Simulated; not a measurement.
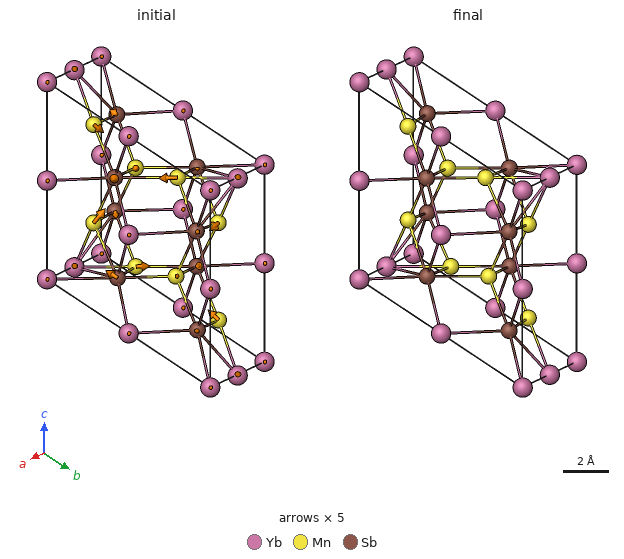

The structure of a defect cell of composition Yb5Mn8Sb8 before (left) and after (right) a relaxation, at one scale. The orange arrows give the displacements, 5 times their true length.

Style: ball-and-stick. Shown: the cell of the calculation, slightly off an axis.

Atoms near the defect were shaken at random by about 0.05 Å in each direction, so part of the fall in energy undoes that.

Method: DFT r2SCAN, scalar-relativistic, plane waves, PAW. Set-up: plane-wave cutoff 500 eV; k-point mesh 3 × 3 × 3; occupations gaussian; smearing width 0.05 eV; collinear spin; atoms relaxed in a fixed cell; force threshold 0.03 eV/Å; at most 40 steps.

What changed between the two?

Answer. The largest moves, 0.18 Å, are those of Mn atoms. Largest moves by element: Mn 0.18 Å, Sb 0.14 Å, Yb 0.06 Å. The lattice vectors keep their values. Among the contacts that change: Mn–Yb 2.734 → 2.910 Å, Mn–Sb 2.849 → 2.684 Å, Mn–Sb 2.654 → 2.798 Å, Sb–Yb 3.071 → 3.202 Å. Bond angles that change, for instance: Sb–Mn–Sb 107.1° → 115.1°, Sb–Mn–Sb 108.0° → 115.1°, Sb–Mn–Sb 112.9° → 105.9°. The energy falls by 0.543 eV per cell of the calculation in 2 accepted moves (3 points after the start). The largest force component goes from 1.2 to 0.01 eV/Å. 1 step only repeated the SCF at the same geometry.

Limits of the set-up: the periodic images lie only 7.4 Å apart, so the values are limited by the cell's size; 4f states are treated without a Hubbard U.

Run time: the r2SCAN relaxation behind this (21 atoms in its input) took 22 min on 8 threads of Arm Neoverse V1, with a peak memory of 9.2 GiB. Launch command: `dft run input.yaml --threads 8 --pin off --max-ram 14336MiB --backend cpu --events-out ev --progress --plain --runs-dir out`. The host was shared, and the program was a development build.
